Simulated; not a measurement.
System: LiO, space group P6_3/mmc, 8 atoms in the cell, relaxed with r2SCAN.

```cif
data_structure
_symmetry_space_group_name_H-M 'P 1'
_symmetry_Int_Tables_number 1
_cell_length_a 3.1118
_cell_length_b 3.1118
_cell_length_c 7.5954
_cell_angle_alpha 90.000
_cell_angle_beta 90.000
_cell_angle_gamma 120.000
_cell_volume 63.70
loop_
_atom_site_label
_atom_site_type_symbol
_atom_site_fract_x
_atom_site_fract_y
_atom_site_fract_z
_atom_site_occupancy
Li1 Li 0.00000 0.00000 0.00000 1
Li2 Li 0.00000 0.00000 0.50000 1
Li3 Li 0.33333 0.66667 0.25000 1
Li4 Li 0.66667 0.33333 0.75000 1
O1 O 0.33333 0.66667 0.64940 1
O2 O 0.66667 0.33333 0.14940 1
O3 O 0.66667 0.33333 0.35060 1
O4 O 0.33333 0.66667 0.85060 1
```

Method: PBE, built-in PAW set, no spin polarisation, no spin-orbit coupling, 12×12×4 k mesh, 420 eV cutoff, Fermi-Dirac smearing of 0.02 eV.

Predict the main features of the band structure and density of states. The path is Γ–M–K–Γ–A–L–H–A|L–M|H–K.

The material is gapped. The gap along this path is 2.23 eV, from the valence-band top between Γ and M to the conduction-band bottom at Γ; the smallest direct gap, at Γ, is only slightly larger at 2.24 eV. At Γ the top valence band lies only 0.01 eV lower. The top valence band spans 1.3 eV and the lowest conduction band 1.5 eV. The direct gaps are 4.80 eV at H, 4.74 eV at K and 3.25 eV at M.

LDA, GGA and most meta-GGA functionals understate gaps. The cell is at 4 GPa in this functional. The cell comes from a database of computed structures, and whether it is the stable form of this composition wasn't checked.

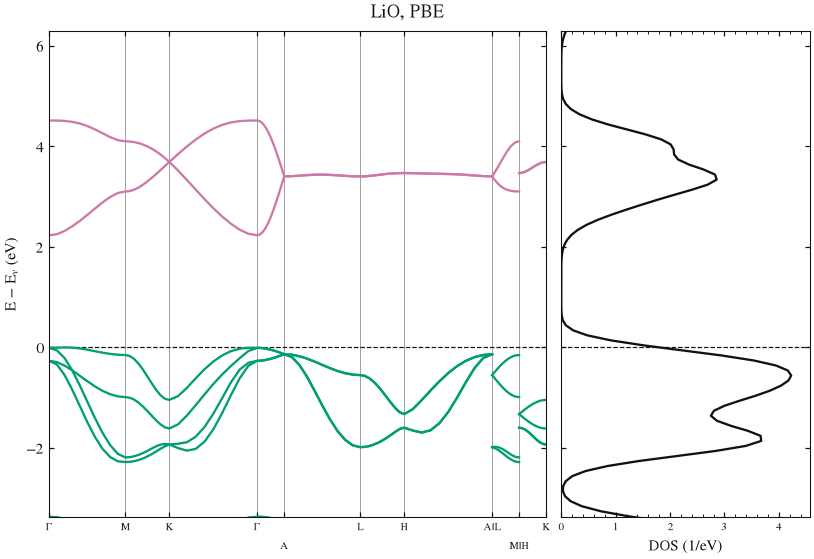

Band structure and density of states. Energies are counted from the top of the valence band. The DOS curve is built from the levels of the k mesh with Gaussians 0.55 eV wide, which also blur the band edges; ripples of that width can come from the mesh.

Timing: the PBE band structure behind this (8 atoms in its input) took 1.8 s of wall time on 4 threads of Intel Xeon Platinum 8488C (Sapphire Rapids), with a peak memory of 0.46 GiB. The command was `dft run input.yaml --threads 4 --pin off --max-ram 7372MiB --backend cpu --events-out ev --progress --plain --runs-dir out`. The host was shared, and the program was a development build.
